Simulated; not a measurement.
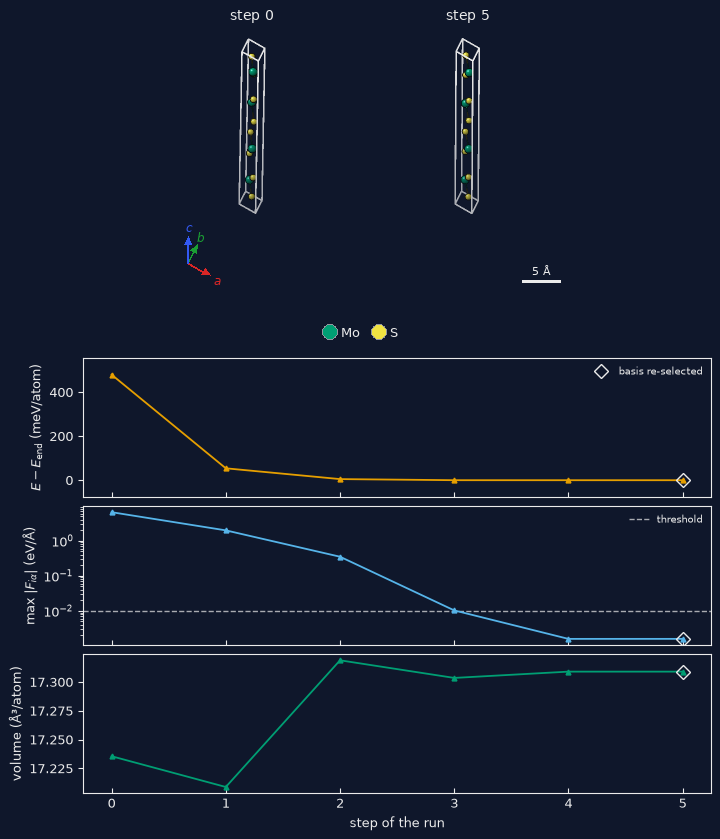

First and last geometry of a relaxation of crystalline MoS2 (set up in P1), with the history of the run. A ball-and-stick model of the cell of the calculation, seen from a free direction.

Case: all atoms moved at random, sigma 0.15 Å for each component, cell strained at random, sigma 0.01; relaxed back.

Computed with DFT PBE+D3(BJ), scalar-relativistic, plane waves, PAW.

Input file:
```yaml
crystal:
  lattice:
    - [3.1210864286, -0.0305907613, 0.0355393024]
    - [-1.5870355907, 2.7502547388, -0.0106669059]
    - [0.2728796759, 0.0629735104, 24.2354413236]
  atoms:
    - { symbol: Mo, position: [0.3477577947, 0.6711669374, 0.1243432262] }
    - { symbol: Mo, position: [0.3935497964, 0.6764644987, 0.6359646225] }
    - { symbol: Mo, position: [0.6062184235, 0.3194249284, 0.3738874061] }
    - { symbol: Mo, position: [0.5778786228, 0.2859641174, 0.8789957236] }
    - { symbol: S, position: [0.3280492355, 0.6481064524, 0.2978674371] }
    - { symbol: S, position: [0.4174675583, 0.7887469195, 0.8144847509] }
    - { symbol: S, position: [0.6423883261, 0.2757626057, 0.0647250834] }
    - { symbol: S, position: [0.6735858297, 0.3318294416, 0.5533868562] }
    - { symbol: S, position: [0.3449381982, 0.7056836862, 0.4340637562] }
    - { symbol: S, position: [0.3471242083, 0.6556992833, 0.9350551587] }
    - { symbol: S, position: [0.705732379, 0.2943907253, 0.1916797595] }
    - { symbol: S, position: [0.6153096275, 0.3467604042, 0.6955462195] }
basis:
  ecutwfc: 420
kpoints:
  mp_grid: { grid: [12, 12, 1] }
hamiltonian:
  xc: pbe
  dispersion: d3bj
scf:
  occupations: { method: gaussian, width: 0.05 }
output:
  forces: true
  stress: true
  eigenvalues: true
relax:
  adjacent_minimum: "off"
  f_tol: 0.01
  max_steps: 80
  cell: { stress_tol: 0.1 }
```

Run as
```bash
dft run input.yaml --threads 2 --pin off --max-ram 5120MiB --backend cpu --events-out ev --progress --plain --runs-dir out
```

### Did the run converge, and what did it change?

It converged. S6 moves most relative to the cell: 0.35 Å roughly along [−2 −3 0]. Largest moves by element: S 0.35 Å, Mo 0.32 Å. The volume changes by +0.4 %, with a 3.121 → 3.149 Å (+0.9 %), b 3.175 → 3.150 Å (−0.8 %), c 24.237 → 24.181 Å (−0.2 %), α 90.4° → 90.0°, β 88.7° → 90.0°, γ 120.5° → 120.0°. Near-neighbour distances that change, for instance: Mo2–S8 2.816 → 2.399 Å, Mo4–S6 2.731 → 2.399 Å, Mo4–S6 (another image) 2.094 → 2.400 Å, Mo2–S8 (another image) 2.689 → 2.400 Å. Among the angles between lasting bonds that change: S6–Mo4–S10 153.7° → 135.5°, S6–Mo4–S10 149.9° → 135.5°, S6–Mo4–S10 121.2° → 135.5°. Within 0.06 Å the space group is P1 at the start and P6_3/mmc at the end; at a tighter tolerance it can be lower. The energy falls by 480 meV per atom in 4 accepted moves (5 points after the start). The largest force component goes from 6.5 to 0.0016 eV/Å. The pressure goes from 7.36 to −0.01 GPa. At 1 point the geometry stayed and the basis and grid were re-selected for the new cell (energy shift of less than 0.05 meV per atom at most each time). The run took 4 min on 2 threads of Intel(R) Xeon(R) Platinum 8375C CPU @ 2.90GHz (Ice Lake), on a shared host, peak memory 1 GiB.
